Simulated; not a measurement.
# Single-point calculation, with input and output: Ga$_{8}$As$_{8}$H$_{8}$Cl (part 2 of 2)

Continued. System: Ga$_{8}$As$_{8}$H$_{8}$Cl (slab, 25 atoms in the cell). Method: DFT PBE+D3(BJ), scalar-relativistic, plane waves, PAW, spin-polarised; cutoff 420 eV, 2×3×1 k-mesh, Gaussian smearing of 0.05 eV, collinear spins. The structure derives from an entry of the Crystallography Open Database. It belongs to a series of runs on one base structure; here: the whole at its places in the relaxed adsorbed structure.

Output, continued:
```
--- Per-component energies (eV) ---
  E_band       = -4599.948911
  E_kinetic    = 2015.165891
  E_local      = -259536.583823  (includes V_loc(G=0)·N_el)
  E_nonlocal   = -1925.831575
  E_hartree    = 128797.485802
  E_xc         = -1360.385214
  E_vxc        = -1305.889224  (∫ρ·V_xc dr)
  E_paw        = -31257.368711  (= ΣΔE_a)
  E_vpaw       = -1437.941791  (= ΣTr[D̂ρ^β])
  E_aug_tail   = -0.009972  (compensation charges beyond the density's cutoff)
  E_efield     = 0.002208  (sawtooth field / dipole correction)
  E_vefield    = -3.830233  (∫n·V_field dr)
  E_ewald      = 92945.052082
  E_disp       = -4.240887  (pairwise vdW)
  E_smearing   = -0.000000  (= −TS)
  E_closure    = -0.000000  (closes the sum)
  Σ components = -70326.714200   (vs F -70326.714200, Δ=0.00e0)
--- Forces (eV/Å), atoms counted from 1 ---
  atom   1  Ga    -0.00908299     0.25768099    -0.51046624
  atom   2  Ga     0.00908299     0.25768099    -0.51046624
  atom   3  As     0.00000000     0.07213789     0.54376925
  atom   4  As     0.00000000     0.08456352     0.48278756
  atom   5  Ga     0.00000000    -0.14909902    -0.08764532
  atom   6  Ga     0.00000000    -0.13590676    -0.05933356
  atom   7  As     0.00458122    -0.19442941     0.07192833
  atom   8  As    -0.00458122    -0.19442941     0.07192833
  atom   9  Ga    -0.00403899     0.00197570     0.00138319
  atom  10  Ga     0.00403899     0.00197570     0.00138319
  atom  11  As     0.00000000    -0.00192294     0.00687455
  atom  12  As     0.00000000    -0.00399596    -0.00039419
  atom  13  Ga     0.00000000    -0.00176712     0.00814424
  atom  14  Ga     0.00000000     0.01346509    -0.01471583
  atom  15  As    -0.00353931    -0.00612170     0.00526370
  atom  16  As     0.00353931    -0.00612170     0.00526370
  atom  17  H      0.00028175     0.00021316     0.00025286
  atom  18  H     -0.00028175     0.00021316     0.00025286
  atom  19  H      0.00000000     0.00085728    -0.00042806
  atom  20  H      0.00000000     0.00055039    -0.00091666
  atom  21  H      0.00000000     0.00485689     0.00665093
  atom  22  H      0.00000000    -0.00317559    -0.00004405
  atom  23  H     -0.00064548     0.00590520    -0.00577239
  atom  24  H      0.00064548     0.00590520    -0.00577239
  atom  25  Cl     0.00000000    -0.01101780    -0.00994440
  max |Σ_I F_I| component: 1.66e-5 eV/Å
--- Band table (eV; the first three rows and the last of 8) ---
  k-point 0 ↑: bands = ["-36.1821", "-36.1776", "-36.1455", "-36.1427", "-36.1354", "-36.1297", "-36.1038", "-36.1037", "-36.1012", "-36.1001", "-36.0979", "-36.0961", "-36.0773", "-36.0772", "-36.0533", "-36.0530", "-36.0441", "-36.0432", "-36.0404", "-36.0397", "-35.9306", "-35.9235", "-35.9164", "-35.9068", "-35.9023", "-35.8807", "-35.8782", "-35.8755", "-35.8755", "-35.8726", "-35.8722", "-35.8686", "-35.8685", "-35.8670", "-35.8659", "-35.8645", "-35.8609", "-35.8573", "-35.8571", "-35.8566", "-16.5467", "-15.6461", "-15.6397", "-15.6337", "-15.6025", "-15.5815", "-15.5696", "-15.5621", "-15.5566", "-15.5386", "-15.5284", "-15.5197", "-15.5168", "-15.5163", "-15.5088", "-15.5027", "-15.4876", "-15.4837", "-15.4769", "-15.4727", "-15.4672", "-15.3841", "-15.3794", "-15.3532", "-15.3507", "-15.3443", "-15.3285", "-15.3246", "-15.3036", "-15.2988", "-15.2940", "-15.2932", "-15.2931", "-15.2893", "-15.2731", "-15.2219", "-15.2167", "-15.2084", "-15.1965", "-15.1935", "-15.1929", "-13.2540", "-12.6717", "-11.9504", "-11.9092", "-11.8079", "-11.3683", "-11.3499", "-11.1323", "-7.6298", "-7.5066", "-7.4853", "-7.3226", "-7.0061", "-6.7952", "-6.6803", "-6.3994", "-5.4988", "-5.0971", "-4.9747", "-4.9153", "-4.0693", "-3.9376", "-3.8438", "-3.7703", "-3.6062", "-3.5875", "-3.4793", "-3.3901", "-3.3821", "-3.2719", "-3.1551", "-2.8965", "-2.5855", "-2.4298", "-2.2365", "-1.6082", "-1.5768", "-0.9654", "-0.7884", "0.9891", "1.0706", "1.2432", "1.4314", "1.4723", "1.5670", "1.7186", "1.7790", "1.9889", "2.5784", "2.6020", "2.6520", "2.7303", "3.0721", "3.1083", "3.2690", "3.3109", "3.5640", "3.6234", "3.8926", "3.8942", "4.2654", "4.2728", "4.4423", "4.7240"]
  k-point 1 ↑: bands = ["-36.1821", "-36.1776", "-36.1455", "-36.1427", "-36.1354", "-36.1297", "-36.1038", "-36.1037", "-36.1012", "-36.1001", "-36.0979", "-36.0961", "-36.0773", "-36.0772", "-36.0533", "-36.0530", "-36.0441", "-36.0432", "-36.0404", "-36.0397", "-35.9306", "-35.9235", "-35.9164", "-35.9068", "-35.9023", "-35.8807", "-35.8781", "-35.8755", "-35.8755", "-35.8726", "-35.8722", "-35.8686", "-35.8685", "-35.8670", "-35.8659", "-35.8645", "-35.8609", "-35.8573", "-35.8571", "-35.8567", "-16.5450", "-15.6427", "-15.6327", "-15.6269", "-15.6084", "-15.5764", "-15.5701", "-15.5640", "-15.5547", "-15.5524", "-15.5337", "-15.5249", "-15.5220", "-15.5148", "-15.5044", "-15.4995", "-15.4854", "-15.4834", "-15.4783", "-15.4734", "-15.4671", "-15.3872", "-15.3848", "-15.3552", "-15.3527", "-15.3500", "-15.3291", "-15.3253", "-15.3038", "-15.2996", "-15.2943", "-15.2932", "-15.2918", "-15.2888", "-15.2733", "-15.2215", "-15.2166", "-15.2079", "-15.1963", "-15.1933", "-15.1928", "-12.8972", "-12.5070", "-11.9504", "-11.9037", "-11.8576", "-11.7817", "-11.3092", "-11.2903", "-7.6343", "-7.4724", "-7.4262", "-7.2614", "-7.1915", "-7.1618", "-6.9122", "-6.4535", "-5.7034", "-5.4430", "-5.3327", "-4.6068", "-4.1639", "-4.0753", "-3.7430", "-3.6615", "-3.4723", "-3.4573", "-3.4330", "-3.0849", "-2.8862", "-2.7801", "-2.7531", "-2.6040", "-2.5458", "-2.3396", "-2.2108", "-1.9037", "-1.7755", "-1.7199", "-0.8037", "0.8190", "1.0278", "1.3195", "1.4066", "1.4546", "1.6389", "2.2234", "2.3105", "2.4171", "2.6666", "3.0804", "3.1056", "3.3609", "3.4318", "3.6829", "3.7066", "3.9888", "4.0574", "4.0871", "4.1472", "4.2118", "4.2981", "4.4788", "4.7067", "4.8077"]
  k-point 2 ↑: bands = ["-36.1821", "-36.1776", "-36.1455", "-36.1427", "-36.1354", "-36.1297", "-36.1038", "-36.1037", "-36.1012", "-36.1000", "-36.0979", "-36.0962", "-36.0772", "-36.0772", "-36.0532", "-36.0531", "-36.0437", "-36.0436", "-36.0402", "-36.0400", "-35.9306", "-35.9235", "-35.9164", "-35.9068", "-35.9023", "-35.8807", "-35.8782", "-35.8755", "-35.8755", "-35.8724", "-35.8724", "-35.8685", "-35.8685", "-35.8670", "-35.8652", "-35.8652", "-35.8609", "-35.8572", "-35.8572", "-35.8567", "-16.5467", "-15.6407", "-15.6385", "-15.6194", "-15.6153", "-15.5834", "-15.5750", "-15.5586", "-15.5565", "-15.5344", "-15.5268", "-15.5230", "-15.5227", "-15.5147", "-15.5071", "-15.5023", "-15.4913", "-15.4792", "-15.4786", "-15.4727", "-15.4713", "-15.3802", "-15.3766", "-15.3532", "-15.3424", "-15.3416", "-15.3296", "-15.3265", "-15.3036", "-15.3036", "-15.3013", "-15.2962", "-15.2931", "-15.2819", "-15.2817", "-15.2225", "-15.2167", "-15.2013", "-15.2011", "-15.1946", "-15.1945", "-12.8239", "-12.8144", "-12.3286", "-12.3091", "-11.5666", "-11.5634", "-11.0729", "-11.0605", "-7.5836", "-7.4308", "-7.4002", "-7.3606", "-7.0403", "-6.7516", "-6.4720", "-5.6157", "-5.6127", "-5.0672", "-4.8595", "-4.3979", "-4.3073", "-4.2964", "-4.1071", "-3.7264", "-3.6547", "-3.6063", "-3.5420", "-3.5381", "-3.4925", "-3.3869", "-3.3362", "-2.9502", "-2.8104", "-2.7840", "-2.4732", "-2.2804", "-2.1228", "-1.9429", "-0.6479", "1.5785", "1.6014", "1.6851", "1.6935", "2.0084", "2.1678", "2.2950", "2.3231", "2.5889", "2.5974", "2.9338", "2.9390", "3.1082", "3.2449", "3.3603", "3.4415", "3.8690", "3.9156", "3.9993", "4.0182", "4.4047", "4.4279", "4.5058", "4.5177", "4.8014"]
  k-point 3 ↓: bands = ["-36.1818", "-36.1749", "-36.1453", "-36.1385", "-36.1352", "-36.1283", "-36.1009", "-36.0998", "-36.0966", "-36.0966", "-36.0932", "-36.0918", "-36.0690", "-36.0690", "-36.0472", "-36.0471", "-36.0358", "-36.0358", "-36.0316", "-36.0314", "-35.9232", "-35.9144", "-35.9127", "-35.8994", "-35.8967", "-35.8756", "-35.8744", "-35.8744", "-35.8720", "-35.8714", "-35.8714", "-35.8674", "-35.8674", "-35.8642", "-35.8642", "-35.8631", "-35.8563", "-35.8562", "-35.8551", "-35.8516", "-16.4240", "-15.6280", "-15.6280", "-15.6141", "-15.6107", "-15.5740", "-15.5663", "-15.5541", "-15.5534", "-15.5371", "-15.5340", "-15.5223", "-15.5212", "-15.5085", "-15.5002", "-15.4979", "-15.4851", "-15.4758", "-15.4755", "-15.4679", "-15.4672", "-15.3571", "-15.3560", "-15.3462", "-15.3461", "-15.3154", "-15.3121", "-15.3021", "-15.3020", "-15.2961", "-15.2810", "-15.2809", "-15.2658", "-15.2498", "-15.2486", "-15.2216", "-15.2167", "-15.1998", "-15.1998", "-15.1935", "-15.1934", "-12.4988", "-12.4769", "-12.1801", "-12.1451", "-11.6457", "-11.6324", "-11.4920", "-11.4865", "-7.3962", "-7.3673", "-7.2181", "-7.1519", "-6.9466", "-6.8530", "-6.4526", "-5.9725", "-5.8473", "-5.1132", "-4.9932", "-4.8284", "-4.7042", "-3.9712", "-3.9549", "-3.7908", "-3.7665", "-3.5292", "-3.3905", "-3.3577", "-3.2337", "-3.1833", "-2.9083", "-2.7705", "-2.6181", "-2.6055", "-2.4026", "-2.2462", "-1.8656", "-1.8399", "-0.0915", "1.6448", "1.7173", "1.9421", "2.0841", "2.2038", "2.2140", "2.4232", "2.5649", "3.0403", "3.1424", "3.2755", "3.3416", "3.6114", "3.6187", "3.8254", "3.9633", "4.1640", "4.2881", "4.3251", "4.3674", "4.5915", "4.5932", "4.6863", "4.7512", "4.8510"]
--- Löwdin populations: 25 sites ---
  site symbol       q [e]    m [muB]
     0     Ga     12.9220     0.0063
     1     Ga     12.9220     0.0063
     2     As     14.9259     0.0003
     3     As     14.9262     0.0252
     4     Ga     12.9402     0.0134
     5     Ga     12.9393     0.0311
     6     As     15.0340     0.0060
     7     As     15.0340     0.0060
     8     Ga     12.9453     0.0283
     9     Ga     12.9453     0.0283
    10     As     15.0296     0.0418
    11     As     15.0402     0.0397
    12     Ga     12.9752     0.5063
    13     Ga     12.8977    -0.0038
    14     As     14.9237     0.0490
    15     As     14.9237     0.0490
    16      H      1.0801     0.0018
    17      H      1.0801     0.0018
    18      H      0.9444     0.0018
    19      H      0.9456     0.0068
    20      H      0.8062     0.0394
    21      H      1.0556    -0.0010
    22      H      0.9438    -0.0017
    23      H      0.9438    -0.0017
    24     Cl      7.2222     0.1046
  spilling = 0.002736 (of n_electrons = 239.000000)
```

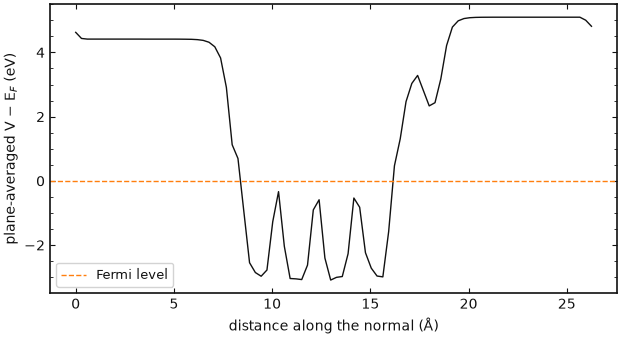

*Plane average of the electrostatic potential energy of an electron across the cell, from the Fermi level.*

The vacuum level lies 5.10 eV above the Fermi level on the upper side and 4.42 eV on the lower.

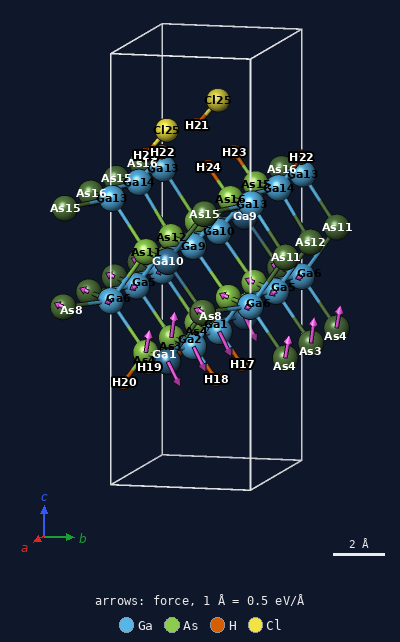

*Forces on the atoms as pink arrows (ball-and-stick view of the cell of the calculation, with the vacuum cut short, seen slightly off an axis; neighbours outside the cell are drawn fainter; atoms are numbered from 1 in the order of the input); the smallest are left out.*

The largest act on Ga1, Ga2 (0.57 eV/Å); As3 (0.55 eV/Å); As4 (0.49 eV/Å); As7, As8 (0.21 eV/Å), among others. The geometry is not a stationary point of this energy.

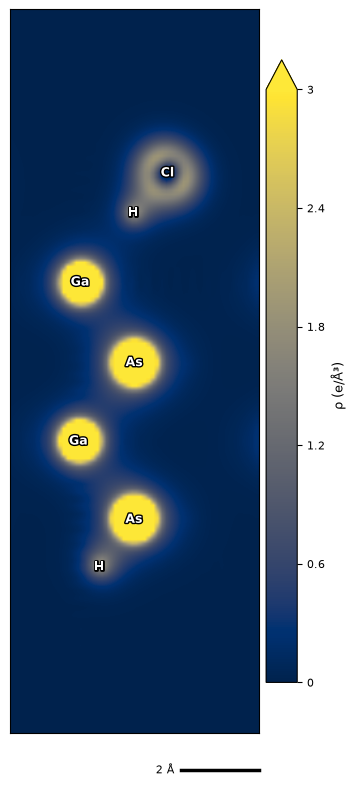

*Valence electron density on the (100) plane of the calculation cell, a cut from vacuum to vacuum.*

Cl–H (1.35 Å): ρ at the midpoint is about 1.8 e/Å³, with its minimum of 1.4 e/Å³ about 1.0 Å from Cl. As–H (1.52 Å): ρ at the midpoint is about 1.4 e/Å³, with its minimum of 1 e/Å³ about 0.9 Å from As. Ga–As (2.46 Å): ρ is about 0.5 e/Å³ halfway. Ga–As (2.48 Å): the density is about 0.46 e/Å³ at the midpoint. The density dies away to nearly zero in the vacuum. The fields are those of the smooth PAW valence density.

Results in brief:

- outcome: converged
- electrons treated: 239
- free energy: −70326.7142 eV
- work function, top face: 5.10 eV
- work function, bottom face: 4.42 eV
- Fermi energy: −0.466 eV
- gap on the k-point mesh: 0.36 eV
- net moment of the cell: 1.00 μB
- integrated absolute moment: 1.07 μB
- work function (upper face): 5.10 eV
- largest force (length of the vector): 0.572 eV/Å
- wall time: 53 s (CPU time 6.2 min)
- peak memory: 5 GiB

Hardware: 8 threads of AMD EPYC 7R43 (Zen 3). The host was shared with other jobs. The program was a development build.
